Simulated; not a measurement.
# Ba2Fe2Se2OF2: band-structure calculation (part 1 of 2)

System: Ba2Fe2Se2OF2 (I4/mmm, 9 atoms in the cell).
Method: DFT, LDA, all-electron LAPW, scalar-relativistic, spin-polarised.

The structure derives from an entry of the Crystallography Open Database. Figures and captions count atoms from 1; the log counts them from 0 in places.

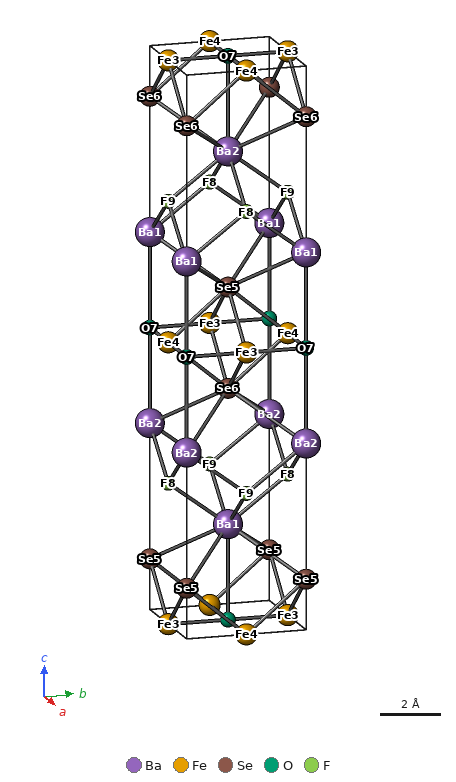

*The structure (ball-and-stick view of the cell 2 times as large as that of the calculation, set on its symmetry axes, seen slightly off an axis; atoms are numbered from 1 in the order of the input).*

### Input file
```yaml
crystal:
  lattice:
    - [-2.0973, 2.0973, 9.761]
    - [2.0973, -2.0973, 9.761]
    - [2.0973, 2.0973, -9.761]
  atoms:
    - { symbol: Ba, position: [0.669425, 0.669425, 0.0] }
    - { symbol: Ba, position: [0.330575, 0.330575, 0.0] }
    - { symbol: Fe, position: [0.0, 0.5, 0.5], spin: 3.0 }
    - { symbol: Fe, position: [0.5, 0.0, 0.5], spin: 3.0 }
    - { symbol: Se, position: [0.08982, 0.08982, 0.0] }
    - { symbol: Se, position: [0.91018, 0.91018, 0.0] }
    - { symbol: O, position: [0.5, 0.5, 0.0] }
    - { symbol: F, position: [0.25, 0.75, 0.5] }
    - { symbol: F, position: [0.75, 0.25, 0.5] }
magnetization:
  spin_polarized: true
kpoints:
  mp_grid: { grid: [10, 10, 10] }
  band_path:
    path:
      - [0.0, 0.0, 0.0]
      - [0.0, 0.0, 0.5]
      - [0.25, 0.25, 0.25]
      - [0.0, 0.5, 0.0]
      - [0.0, 0.0, 0.0]
      - [0.5, 0.5, -0.5]
      - [0.2615417722, 0.7384582278, -0.2615417722]
      - [-0.2615417722, 0.2615417722, 0.2615417722]
      - [0.0, 0.0, 0.0]
    npoints: 14
scf:
  occupations: { method: fermi_dirac, width: 0.03 }
hamiltonian:
  xc: lda
  pseudopotentials: { kind: all_electron, lapw: { basis_error: 0.001 } }
output:
  forces: true
  stress: true
  eigenvalues: true
  populations: true
  dos: { projected: true, de: 0.2, e_range: [-14, 8] }
```

Machine: 4 threads of Intel Xeon @ 2.50GHz (Skylake/Cascade Lake), 128 GiB of memory available, shared host.

Run as:
```bash
dft run input.yaml --threads 4 --pin off --max-ram 16384MiB --backend cpu --events-out ev --progress --plain --runs-dir out
```

### Log
```
Ba: projections on atomic orbitals take those of the free atom 1s2 2s2 2p6 3s2 3p6 3d10 4s2 4p6 4d10 5s2 5p6 6s2, of charge +0.00 (hamiltonian.pseudopotentials.projection_atoms)
Fe: projections on atomic orbitals take those of the free atom 1s2 2s2 2p6 3s2 3p6 3d6 4s2, of charge +0.00 (hamiltonian.pseudopotentials.projection_atoms)
Se: projections on atomic orbitals take those of the free atom 1s2 2s2 2p6 3s2 3p6 3d10 4s2 4p4, of charge +0.00 (hamiltonian.pseudopotentials.projection_atoms)
O: projections on atomic orbitals take those of the free atom 1s2 2s2 2p4, of charge +0.00 (hamiltonian.pseudopotentials.projection_atoms)
F: projections on atomic orbitals take those of the free atom 1s2 2s2 2p5, of charge +0.00 (hamiltonian.pseudopotentials.projection_atoms)
LAPW: plane waves up to 9.856 Å⁻¹, error target 1.0e-3 eV per atom; small_component_spin mean_spin; O in spheres of 0.953 Å, 8 of its electrons in bands, Dirac shells []; F in spheres of 1.173 Å, 7 of its electrons in bands, Dirac shells []; Fe in spheres of 1.144 Å, 16 of its electrons in bands, Dirac shells []; Se in spheres of 1.173 Å, 24 of its electrons in bands, Dirac shells []; Ba in spheres of 1.173 Å, 28 of its electrons in bands, Dirac shells [] (how accurate: hamiltonian.pseudopotentials.lapw.basis_error, Limitations)
Engine: dft, x86_64-unknown-linux-gnu
Pseudopotentials: kind: all_electron
Pseudopotential: Ba, LAPW, valence charge 28, lapw/all_electron/scalar/gaussian/Ba, Koelling and Harmon's equation, gaussian nucleus
Pseudopotential: Fe, LAPW, valence charge 16, lapw/all_electron/scalar/gaussian/Fe, Koelling and Harmon's equation, gaussian nucleus
Pseudopotential: Se, LAPW, valence charge 24, lapw/all_electron/scalar/gaussian/Se, Koelling and Harmon's equation, gaussian nucleus
Pseudopotential: O, LAPW, valence charge 8, lapw/all_electron/scalar/gaussian/O, Koelling and Harmon's equation, gaussian nucleus
Pseudopotential: F, LAPW, valence charge 7, lapw/all_electron/scalar/gaussian/F, Koelling and Harmon's equation, gaussian nucleus
Functional definition: SPW92
  exchange = slater_x
  correlation = pw_c
Crystal: 9 atoms, lattice volume = 171.742 Å³
Basis set: ecut = 370.11554826324357 eV, 2819 PW (Γ), FFT grids on a1+a3, a2+a3, a3, exchange–correlation at level 2
Bands: 99, of which v1, the nominal top of the filled ones, is band 79 counted from 1 (78 counted from 0)
Symmetry: 16 space group operations
Space group: I4/mmm (ITA 139), of the structure as read, at distance tolerance 5.6e-5 Å
Magnetic group: BNS 139.531 (UNI 1191), of the structure as read, at distance tolerance 5.6e-5 Å
k-points: 102 of 1000
Non-local potential: Ba, projectors of the file, none
Non-local potential: Fe, projectors of the file, none
Non-local potential: Se, projectors of the file, none
Non-local potential: O, projectors of the file, none
Non-local potential: F, projectors of the file, none
Initial density: superposition of atomic densities (chi_scale 0.1, normalization cell, long waves kept (reshape's long-wave potential 0.31 eV rms))
Starting moments: Σ|m| = 6 μB on 2 of 9 sites
Initial wavefunctions: plane waves of lowest kinetic energy (no species holds an atomic orbital)
Functional: x = slater, c = lda
iter 1 solved again at ethr=3.00e-3 eV; its pass at ethr=1.00e-1 eV (dr2=4.74e0 eV) is discarded
SCF iter   1: F=—  HF=-651089.459716 eV  |F-HF|=—  |Δ(HF+E_count)|=         —  Δρ=2.70e-2 (↑2.61e-2 ↓2.70e-2)  dr2=4.74e0  dr2_m=3.91e-1  M=8.000 μB ∫|m|=8.002 μB  β_m=0.30  ethr=3.00e-3  ⟨swp⟩=2.0  Hψ=130508  notcnv=0
Mixer restart at iter 1: flushing history
preconditioner: auto → Kerker (q_TF=auto, 2.691 Å⁻¹)  [metal: Δε(μ)=0.020 eV  Ē_g=11.632 eV  σ=0.030 eV  W_gap=0.17  n_scr=52 (ndim 8)  ℏωp=21.9 eV  f_vac=0.002  D(μ)=4.67/eV (n_scr^D=42)]
spin=Collinear: Kerker preconditioning applied to the charge; magnetization (m = ρ↑ − ρ↓) channel mixes plain (no charge-response kernel on spin).
SCF iter   2: F=—  HF=-651086.838306 eV  |F-HF|=—  |Δ(HF+E_count)|=    2.62e0  Δρ=1.53e-2 (↑1.53e-2 ↓1.51e-2)  dr2=1.42e0  dr2_m=1.80e-1  M=8.000 μB ∫|m|=8.003 μB  β_m=0.42  ethr=3.00e-3  ⟨swp⟩=3.0  Hψ=63463  notcnv=0
SCF iter   3: F=—  HF=-651086.512292 eV  |F-HF|=—  |Δ(HF+E_count)|=   3.26e-1  Δρ=8.95e-3 (↑8.95e-3 ↓8.71e-3)  dr2=7.54e-1  dr2_m=3.46e-2  M=8.000 μB ∫|m|=8.011 μB  β_m=0.52  ethr=9.00e-4  ⟨swp⟩=2.0  Hψ=63038  notcnv=0  defer=1
SCF iter   4: F=—  HF=-651086.369213 eV  |F-HF|=—  |Δ(HF+E_count)|=         —  Δρ=3.46e-3 (↑3.03e-3 ↓3.46e-3)  dr2=1.70e-1  dr2_m=3.09e-3  M=7.979 μB ∫|m|=8.000 μB  β_m=0.51  ethr=4.77e-4  ⟨swp⟩=2.5  Hψ=62075  notcnv=0
the basis was enlarged: its passes take 1.6 MiB over the memory plan, 4 of 4 planned eigensolver slots
SCF iter   5: F=—  HF=-651086.356037 eV  |F-HF|=—  |Δ(HF+E_count)|=         —  Δρ=2.56e-3 (↑2.56e-3 ↓2.15e-3)  dr2=1.28e-1  dr2_m=7.08e-4  M=7.996 μB ∫|m|=8.020 μB  β_m=0.51  ethr=1.08e-4  ⟨swp⟩=2.3  Hψ=62504  notcnv=0
Mixer restart at iter 5: flushing history
SCF iter   6: F=—  HF=-651086.352469 eV  |F-HF|=—  |Δ(HF+E_count)|=   3.57e-3  Δρ=1.94e-3 (↑1.94e-3 ↓1.81e-3)  dr2=9.30e-2  dr2_m=4.14e-4  M=7.994 μB ∫|m|=8.018 μB  β_m=0.76  ethr=8.07e-5  ⟨swp⟩=2.0  Hψ=58604  notcnv=0
SCF iter   7: F=—  HF=-651086.349945 eV  |F-HF|=—  |Δ(HF+E_count)|=   2.52e-3  Δρ=1.24e-3 (↑1.11e-3 ↓1.24e-3)  dr2=5.45e-2  dr2_m=3.49e-5  M=7.994 μB ∫|m|=8.021 μB  β_m=0.60  ethr=5.89e-5  ⟨swp⟩=2.8  Hψ=63181  notcnv=0
SCF iter   8: F=—  HF=-651086.335929 eV  |F-HF|=—  |Δ(HF+E_count)|=   1.40e-2  Δρ=5.38e-4 (↑5.38e-4 ↓4.91e-4)  dr2=2.03e-2  dr2_m=3.14e-5  M=7.990 μB ∫|m|=8.016 μB  β_m=0.80  ethr=3.45e-5  ⟨swp⟩=2.6  Hψ=61962  notcnv=0  defer=1
SCF iter   9: F=—  HF=-651086.334103 eV  |F-HF|=—  |Δ(HF+E_count)|=   1.83e-3  Δρ=4.57e-4 (↑3.80e-4 ↓4.57e-4)  dr2=1.37e-2  dr2_m=2.76e-5  M=7.990 μB ∫|m|=8.017 μB  β_m=0.62  ethr=1.29e-5  ⟨swp⟩=2.0  Hψ=59607  notcnv=0
SCF iter  10: F=—  HF=-651086.330006 eV  |F-HF|=—  |Δ(HF+E_count)|=   4.10e-3  Δρ=2.64e-4 (↑2.59e-4 ↓2.64e-4)  dr2=3.24e-3  dr2_m=7.21e-6  M=7.990 μB ∫|m|=8.016 μB  β_m=0.81  ethr=8.67e-6  ⟨swp⟩=2.3  Hψ=61715  notcnv=0
SCF iter  11: F=—  HF=-651086.329642 eV  |F-HF|=—  |Δ(HF+E_count)|=   3.64e-4  Δρ=1.73e-4 (↑1.73e-4 ↓1.62e-4)  dr2=1.33e-3  dr2_m=2.95e-6  M=7.990 μB ∫|m|=8.015 μB  β_m=0.90  ethr=2.05e-6  ⟨swp⟩=2.0  Hψ=59071  notcnv=0
iter 12 solved again at ethr=8.34e-8 eV; its pass at ethr=8.42e-7 eV (dr2=1.32e-4 eV) is discarded
SCF iter  12: F=—  HF=-651086.329494 eV  |F-HF|=—  |Δ(HF+E_count)|=   1.48e-4  Δρ=7.57e-5 (↑7.57e-5 ↓7.48e-5)  dr2=1.32e-4  dr2_m=3.43e-7  M=7.989 μB ∫|m|=8.015 μB  β_m=0.75  ethr=8.34e-8  ⟨swp⟩=2.0  Hψ=99957  notcnv=0
SCF iter  13: F=—  HF=-651086.329468 eV  |F-HF|=—  |Δ(HF+E_count)|=   2.64e-5  Δρ=4.08e-5 (↑3.11e-5 ↓4.08e-5)  dr2=2.16e-5  dr2_m=1.13e-7  M=7.989 μB ∫|m|=8.015 μB  β_m=0.76  ethr=8.33e-8  ⟨swp⟩=3.0  Hψ=60819  notcnv=0
SCF iter  14: F=—  HF=-651086.329467 eV  |F-HF|=—  |Δ(HF+E_count)|=   7.38e-7  Δρ=1.16e-5 (↑1.01e-5 ↓1.16e-5)  dr2=1.98e-6  dr2_m=1.26e-8  M=7.989 μB ∫|m|=8.014 μB  β_m=0.88  ethr=1.37e-8  ⟨swp⟩=3.0  Hψ=60129  notcnv=0
SCF iter  15: F=—  HF=-651086.329467 eV  |F-HF|=—  |Δ(HF+E_count)|=   1.71e-7  Δρ=3.78e-6 (↑3.67e-6 ↓3.78e-6)  dr2=1.79e-7  dr2_m=8.13e-10  M=7.989 μB ∫|m|=8.014 μB  β_m=0.92  ethr=1.25e-9  ⟨swp⟩=3.0  Hψ=59308  notcnv=0
SCF iter  16: F=—  HF=-651086.329467 eV  |F-HF|=—  |Δ(HF+E_count)|=   5.22e-8  Δρ=2.18e-6 (↑1.65e-6 ↓2.18e-6)  dr2=6.64e-8  dr2_m=6.13e-10  M=7.989 μB ∫|m|=8.014 μB  β_m=0.92  ethr=1.13e-10  ⟨swp⟩=3.0  Hψ=59825  notcnv=0
SCF iter  17: F=—  HF=-651086.329467 eV  |F-HF|=—  |Δ(HF+E_count)|=   7.14e-8  Δρ=9.39e-7 (↑7.81e-7 ↓9.39e-7)  dr2=9.07e-9  dr2_m=1.02e-10  M=7.989 μB ∫|m|=8.014 μB  β_m=0.96  ethr=4.20e-11  ⟨swp⟩=3.0  Hψ=60714  notcnv=0
SCF iter  18: F=-651086.329467 eV  HF=-651086.329467 eV  |F-HF|=1.18e-8  |Δ(HF+E_count)|=   6.87e-9  Δρ=5.71e-7 (↑3.47e-7 ↓5.71e-7)  dr2=2.52e-9  dr2_m=7.67e-11  M=7.989 μB ∫|m|=8.014 μB  ethr=3.20e-11 (applied; sched 5.74e-12)  ⟨swp⟩=2.0  Hψ=59067  notcnv=0
SCF 1 converged in 18 iterations: F = -651086.329467 eV  dr2 = 2.52e-9
```

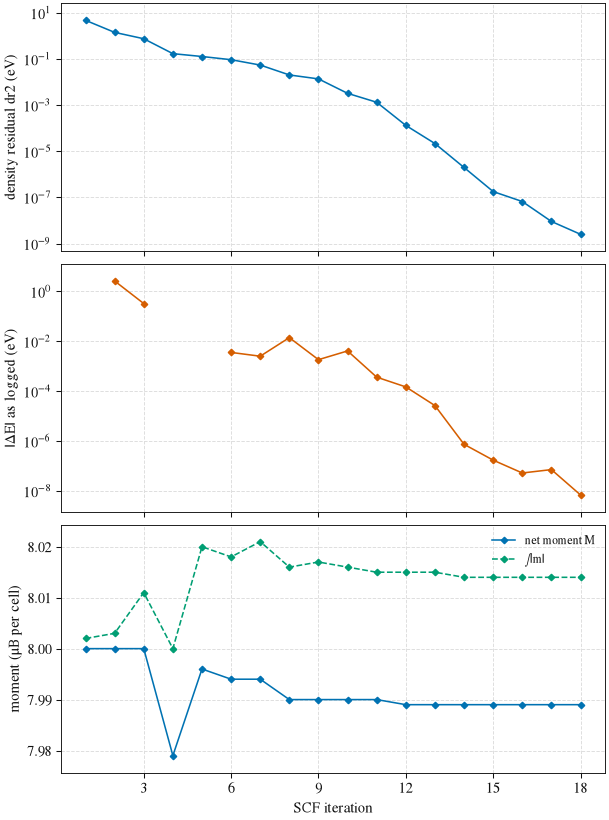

*Convergence of the self-consistent field: density residual dr2, size of the energy change and magnetic moment against the SCF iteration.*

The residual falls at every step. The net moment stays at 8.0 μB per cell.

```
NSCF: frozen V_eff on 113 k-points
SCF converged after 18 iterations
Magnetization: 7.9887 μB (82.9943 up, 75.0057 down)
Absolute magnetization: 8.0143 μB (∫|ρ↑−ρ↓|)
Spin contamination: 0.0398 ħ² per cell (⟨S²⟩ above its minimum at these occupations)
Per-site moments (μB) at R_I (Å): [(0.01184841405161663, 1.1729765679836082), (0.01184841405161663, 1.1729765679836082), (3.392622592910797, 1.1443762183929458), (3.392622592910797, 1.1443762183929458), (0.18297613175937677, 1.1729765679836082), (0.18297613175937677, 1.1729765679836082), (0.31624829809890853, 0.9529237503548492), (0.004106637718339634, 1.1729765679836082), (0.004106637718339634, 1.1729765679836082)]
Free energy (F): -651086.329467 eV
Harris-Foulkes:  -651086.329467 eV  (|F-HF|=1.18e-8)
Internal energy: -651086.316153 eV  (E = F + TS)
E sigma→0 (E₀):  -651086.322810 eV
Entropy (-TS):   -0.013313 eV (-1.479 meV/atom)
Fermi energy:    11.422620 eV
--- Per-component energies (eV) ---
  E_band       = -8993.648462
  E_kinetic    = 683913.952987
  E_xc         = -18742.153353
  E_electrostatic = -1316258.115787  (all electrons and nuclei)
  E_smearing   = -0.013313  (= −TS)
  E_closure    = 0.000000  (closes the sum)
  E_atoms      = -651025.207292  (free atoms, spherical and without spin; not in F)
  Σ components = -651086.329467   (vs F -651086.329467, Δ=0.00e0)
  Basis errors (estimates in eV, not in F): energy 3.2e-4 per atom: plane waves 2.8e-4 (1.6e-4 summed), levels above the bands 1.6e-98, relativity 8.2e-9, radial functions 4.6e-5, core shells 5.5e-8; eigenvalues (radial functions only) 1.2e-5; not estimated: angular momenta, meshes, grids; target (lapw.basis_error) 1.0e-3; muffin-tin radii O 0.953 Å, F 1.173 Å, Fe 1.144 Å, Se 1.173 Å, Ba 1.173 Å
--- Forces (eV/Å), atoms counted from 1 ---
  atom   1  Ba     0.00000000     0.00000000     0.22426821
  atom   2  Ba     0.00000000     0.00000000    -0.22426821
  atom   3  Fe     0.00000000    -0.00000000    -0.00000000
  atom   4  Fe     0.00000000     0.00000000    -0.00000000
  atom   5  Se    -0.00000000     0.00000000    -0.43534264
  atom   6  Se     0.00000000     0.00000000     0.43534264
  atom   7  O     -0.00000000     0.00000000     0.00000000
  atom   8  F      0.00000000     0.00000000     0.00000000
  atom   9  F      0.00000000     0.00000000     0.00000000
  max |Σ_I F_I| component: 1.11e-16 eV/Å
--- Stress (GPa, compression-positive) ---
       -7.221431       0.000000       0.000000
        0.000000      -7.221431      -0.000000
        0.000000      -0.000000      -4.992864
  P = ⅓ Tr σ = -6.4786 GPa (-64.786 kbar)
```

The run behind this (9 atoms in its input) took 12 min of wall time on 4 threads of Intel Xeon Platinum 8259CL (Skylake/Cascade Lake). The machine was shared with other jobs. The program was a development build.
